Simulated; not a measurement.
## Electronic structure of Hf12S35 (cell with a defect) in real space

Input file:

```
crystal:
  lattice:
    - [3.8868305646, 0.0, 9.0236762118]
    - [-10.0778773654, 0.0, -0.0355200285]
    - [0.0, -10.7040126362, 0.0]
  atoms:
    - { symbol: Hf, position: [0.6526329103, 0.6843784211, 0.4166666667] }
    - { symbol: Hf, position: [0.6526329103, 0.6843784211, 0.0833333333] }
    - { symbol: Hf, position: [0.6526329103, 0.6843784211, 0.75] }
    - { symbol: Hf, position: [0.6526329103, 0.1843784211, 0.4166666667] }
    - { symbol: Hf, position: [0.6526329103, 0.1843784211, 0.0833333333] }
    - { symbol: Hf, position: [0.6526329103, 0.1843784211, 0.75] }
    - { symbol: Hf, position: [0.3473670897, 0.3156215789, 0.5833333333] }
    - { symbol: Hf, position: [0.3473670897, 0.3156215789, 0.25] }
    - { symbol: Hf, position: [0.3473670897, 0.3156215789, 0.9166666667] }
    - { symbol: Hf, position: [0.3473670897, 0.8156215789, 0.5833333333] }
    - { symbol: Hf, position: [0.3473670897, 0.8156215789, 0.25] }
    - { symbol: Hf, position: [0.3473670897, 0.8156215789, 0.9166666667] }
    - { symbol: S, position: [0.1765573047, 0.1454424524, 0.0833333333] }
    - { symbol: S, position: [0.1765573047, 0.1454424524, 0.75] }
    - { symbol: S, position: [0.1765573047, 0.6454424524, 0.4166666667] }
    - { symbol: S, position: [0.1765573047, 0.6454424524, 0.0833333333] }
    - { symbol: S, position: [0.1765573047, 0.6454424524, 0.75] }
    - { symbol: S, position: [0.8234426953, 0.8545575476, 0.5833333333] }
    - { symbol: S, position: [0.8234426953, 0.8545575476, 0.25] }
    - { symbol: S, position: [0.8234426953, 0.8545575476, 0.9166666667] }
    - { symbol: S, position: [0.8234426953, 0.3545575476, 0.5833333333] }
    - { symbol: S, position: [0.8234426953, 0.3545575476, 0.25] }
    - { symbol: S, position: [0.8234426953, 0.3545575476, 0.9166666667] }
    - { symbol: S, position: [0.4466707254, 0.6042574921, 0.5833333333] }
    - { symbol: S, position: [0.4466707254, 0.6042574921, 0.25] }
    - { symbol: S, position: [0.4466707254, 0.6042574921, 0.9166666667] }
    - { symbol: S, position: [0.4466707254, 0.1042574921, 0.5833333333] }
    - { symbol: S, position: [0.4466707254, 0.1042574921, 0.25] }
    - { symbol: S, position: [0.4466707254, 0.1042574921, 0.9166666667] }
    - { symbol: S, position: [0.5533292746, 0.3957425079, 0.4166666667] }
    - { symbol: S, position: [0.5533292746, 0.3957425079, 0.0833333333] }
    - { symbol: S, position: [0.5533292746, 0.3957425079, 0.75] }
    - { symbol: S, position: [0.5533292746, 0.8957425079, 0.4166666667] }
    - { symbol: S, position: [0.5533292746, 0.8957425079, 0.0833333333] }
    - { symbol: S, position: [0.5533292746, 0.8957425079, 0.75] }
    - { symbol: S, position: [0.8237465103, 0.6471410264, 0.5833333333] }
    - { symbol: S, position: [0.8237465103, 0.6471410264, 0.25] }
    - { symbol: S, position: [0.8237465103, 0.6471410264, 0.9166666667] }
    - { symbol: S, position: [0.8237465103, 0.1471410264, 0.5833333333] }
    - { symbol: S, position: [0.8237465103, 0.1471410264, 0.25] }
    - { symbol: S, position: [0.8237465103, 0.1471410264, 0.9166666667] }
    - { symbol: S, position: [0.1762534897, 0.3528589736, 0.4166666667] }
    - { symbol: S, position: [0.1762534897, 0.3528589736, 0.0833333333] }
    - { symbol: S, position: [0.1762534897, 0.3528589736, 0.75] }
    - { symbol: S, position: [0.1762534897, 0.8528589736, 0.4166666667] }
    - { symbol: S, position: [0.1762534897, 0.8528589736, 0.0833333333] }
    - { symbol: S, position: [0.1762534897, 0.8528589736, 0.75] }
  host:
    lattice:
      - [5.0389386827, 0.0, 0.0177600143]
      - [0.0, 3.5680042121, 0.0]
      - [-1.1521081181, 0.0, 9.0059161975]
    atoms:
      - { symbol: Hf, position: [0.283876068, 0.75, 0.6526329103] }
      - { symbol: Hf, position: [0.716123932, 0.25, 0.3473670897] }
      - { symbol: S, position: [0.8856723999, 0.75, 0.1765573047] }
      - { symbol: S, position: [0.1143276001, 0.25, 0.8234426953] }
      - { symbol: S, position: [0.2381557412, 0.25, 0.4466707254] }
      - { symbol: S, position: [0.7618442588, 0.75, 0.5533292746] }
      - { symbol: S, position: [0.5294644575, 0.25, 0.8237465103] }
      - { symbol: S, position: [0.4705355425, 0.75, 0.1762534897] }
basis:
  ecutwfc: 420
  xc_grid: 2
kpoints:
  mp_grid: { grid: [2, 2, 2], shift: [0.5, 0.5, 0.5] }
hamiltonian:
  xc: pbesol
scf:
  occupations: { method: gaussian, width: 0.01 }
output:
  forces: true
  stress: false
  eigenvalues: true
  charged_corrections: { defect_position: [0.1765573, 0.14544245, 0.41666667] }
  write_density: true
  write_potential: true
  elf: true
  volumetric_format: npy
relax:
  adjacent_minimum: "off"
  f_tol: 0.025
  max_steps: 45
```

Launched as:

```sh
dft run input.yaml --threads 4 --pin off --max-ram 10240MiB --backend cpu --events-out ev --progress --plain --runs-dir out
```

The fields are those of the run's last geometry, not of the input's.

These are results of DFT PBEsol, scalar-relativistic, plane waves, PAW, not measurements.

In a PAW calculation such maps are meaningful between the atoms, not at the nuclei.

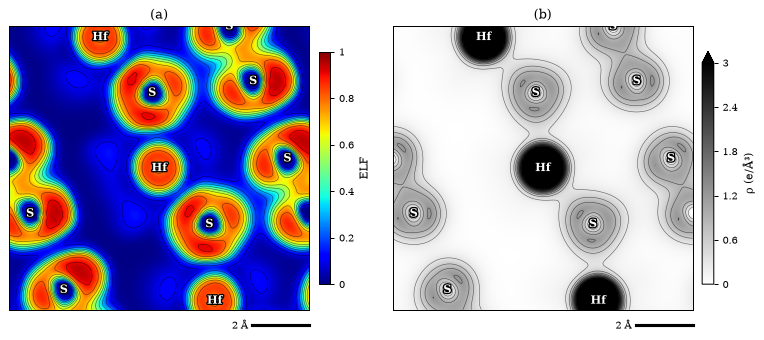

Figure 1. (a) ELF; (b) valence charge density (pseudo) on the (001) plane of the calculation cell.

Question: What do the fields say about this system?

Answer: The section cuts through Hf and S sites.
S–S (2.09 Å): ρ is about 0.89 e/Å³ halfway; the ELF peaks at about 0.75 between the atoms.
Hf–S (2.64 Å): ρ is about 0.38 e/Å³ halfway; the ELF peaks at about 0.90 in the valence shell of S, 0.8 Å from its nucleus, and is about 0.40 at the midpoint.
Hf–S (2.68 Å): ρ at the midpoint is about 0.35 e/Å³; the ELF peaks at about 0.90 in the valence shell of S, 0.9 Å from its nucleus, and is about 0.40 at the midpoint.
Between the atoms the lowest density in this plane is 0.01 e/Å³.
The features right at Hf lie inside the PAW spheres, where the map follows smoothed inner orbitals and isn't to be read closely.

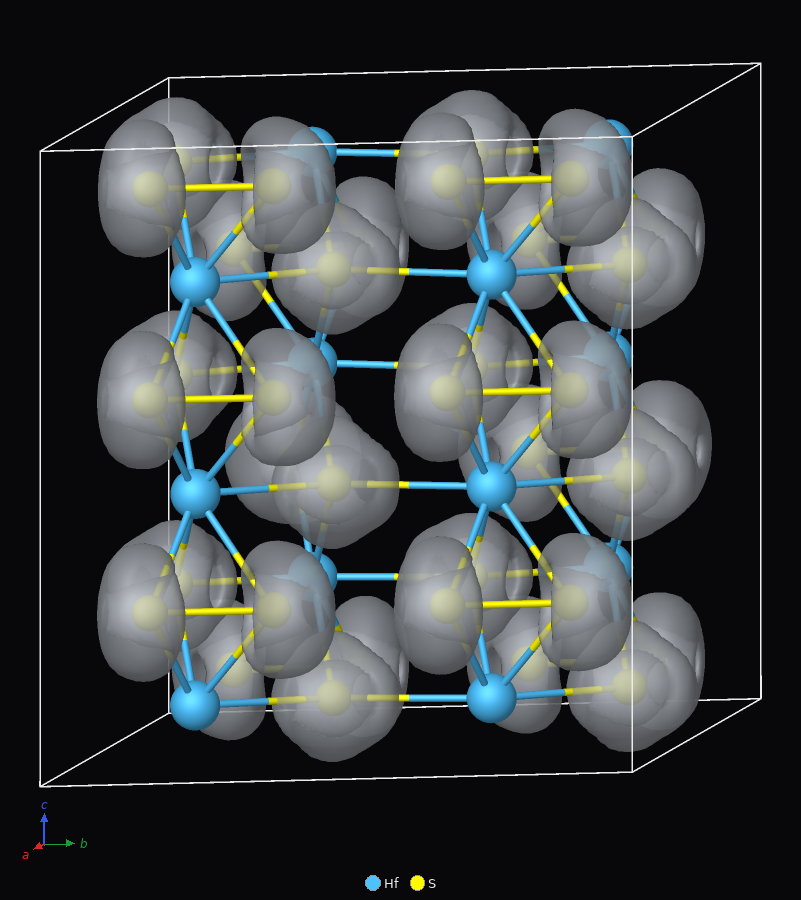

Figure 2. Isosurface of the electron localisation function at 0.8 (grey), seen slightly off an axis. Only the valence region is drawn (cores and ρ < 0.01 e/Å³ removed). Sticks mark near contacts.

Question: Describe the localisation domains.

Answer: The surface consists of 35 regions wrapped around S (the valence shell of each), counted in one cell of 47 atoms. Regions shared between cells count once. Profiles from the grid: Hf–S (2.42 Å): the ELF peaks at about 0.85 in the valence shell of S, 0.8 Å from its nucleus, and is about 0.40 at the midpoint.

Question: Does the calculation give a band gap?

Answer: It is gapped, with a Kohn–Sham gap of 1.5 eV at the computed k-points, an upper bound to the gap of this method.

The PBEsol relaxation behind this (47 atoms in its input) took 10 min of wall time on 4 threads of AMD EPYC 7R43 (Zen 3), with a peak memory of 3 GiB. The machine was shared, and the program was a development build.
